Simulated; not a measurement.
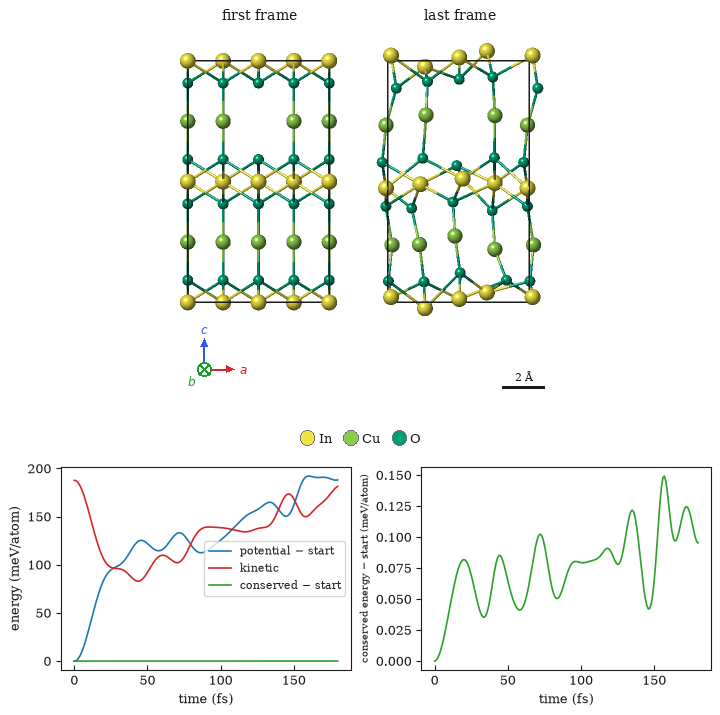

Molecular dynamics of InCuO2 with a Cu vacancy (31 atoms in the cell, charge -1), 180 fs long. A ball-and-stick model of the simulation cell, seen along the b axis. Bonds to atoms that aren't drawn are left out.

The calculation used an electronic-structure code, DFT PBE, scalar-relativistic, plane waves, PAW. Settings: plane-wave cutoff 420 eV; k-point mesh 1 × 2 × 1; Fermi-Dirac smearing 0.05 eV; Nosé-Hoover thermostat (NVT); set temperature 1500 K; time step 1 fs; thermostat time 50.0 fs.

The input:
```yaml
crystal:
  lattice:
    - [-3.450762, -5.976895, 0.0]
    - [5.176143, -2.988448, 0.0]
    - [0.0, 0.0, 11.78151]
  atoms:
    - { symbol: In, position: [0.75, 0.5, 0.0] }
    - { symbol: In, position: [0.75, 0.5, 0.5] }
    - { symbol: Cu, position: [0.5, 0.3333333, 0.25] }
    - { symbol: O, position: [0.5, 0.3333333, 0.0919] }
    - { symbol: O, position: [0.5, 0.6666667, 0.5919] }
    - { symbol: O, position: [0.5, 0.3333333, 0.4081] }
    - { symbol: O, position: [0.5, 0.6666667, 0.9081] }
    - { symbol: In, position: [0.5, 0.0, 0.0] }
    - { symbol: In, position: [0.5, 0.0, 0.5] }
    - { symbol: Cu, position: [0.25, 0.8333333, 0.25] }
    - { symbol: Cu, position: [0.25, 0.1666667, 0.75] }
    - { symbol: O, position: [0.25, 0.8333333, 0.0919] }
    - { symbol: O, position: [0.25, 0.1666667, 0.5919] }
    - { symbol: O, position: [0.25, 0.8333333, 0.4081] }
    - { symbol: O, position: [0.25, 0.1666667, 0.9081] }
    - { symbol: In, position: [0.25, 0.5, 0.0] }
    - { symbol: In, position: [0.25, 0.5, 0.5] }
    - { symbol: Cu, position: [0.0, 0.3333333, 0.25] }
    - { symbol: Cu, position: [0.0, 0.6666667, 0.75] }
    - { symbol: O, position: [0.0, 0.3333333, 0.0919] }
    - { symbol: O, position: [0.0, 0.6666667, 0.5919] }
    - { symbol: O, position: [0.0, 0.3333333, 0.4081] }
    - { symbol: O, position: [0.0, 0.6666667, 0.9081] }
    - { symbol: In, position: [0.0, 0.0, 0.0] }
    - { symbol: In, position: [0.0, 0.0, 0.5] }
    - { symbol: Cu, position: [0.75, 0.8333333, 0.25] }
    - { symbol: Cu, position: [0.75, 0.1666667, 0.75] }
    - { symbol: O, position: [0.75, 0.8333333, 0.0919] }
    - { symbol: O, position: [0.75, 0.1666667, 0.5919] }
    - { symbol: O, position: [0.75, 0.8333333, 0.4081] }
    - { symbol: O, position: [0.75, 0.1666667, 0.9081] }
total_charge: -1
basis:
  ecutwfc: 420.0
kpoints:
  mp_grid: { grid: [1, 2, 1] }
hamiltonian:
  xc: pbe
scf:
  occupations: { method: fermi_dirac, width: 0.05 }
  lower_state_search: "off"
md:
  timestep: 1
  n_steps: 180
  ensemble: nvt_nose_hoover
  temperature: 1500.0
  initial_velocities: maxwell_boltzmann
  seed: 973257
  nose_hoover: { tau: 50.0, chain_length: 3 }
```

Launched with:
```bash
dft run input.yaml --threads 2 --pin off --max-ram 5120MiB --backend cpu --events-out ev --progress --plain --runs-dir out
```

Is this trajectory numerically sound?

Answer. The conserved quantity stays between 0 and 0.15 meV per atom of its start. A straight-line fit has a slope that amounts to +0.071 meV per atom over 180 fs (under 0.1 % of the mean kinetic energy), and the ripple about it is under 0.1 % of the kinetic energy's fluctuation. With a drift under 2 % and a ripple under 7 %, the integration is accurate. The mean temperature in the second half is 1201 K (standard deviation 116 K). The potential energy still changes at the end, so equilibrium isn't shown. The potential energy in the second half lies on average 159 meV per atom above the first frame.

Limits of the set-up: the periodic images lie only 6.0 Å apart, so the values are limited by the cell's size; the cell is charged, on a uniform background, and energies carry no finite-size correction.

Cost: 15 min on 2 threads of Arm Neoverse V2, on a shared host, peak memory 1.3 GiB.
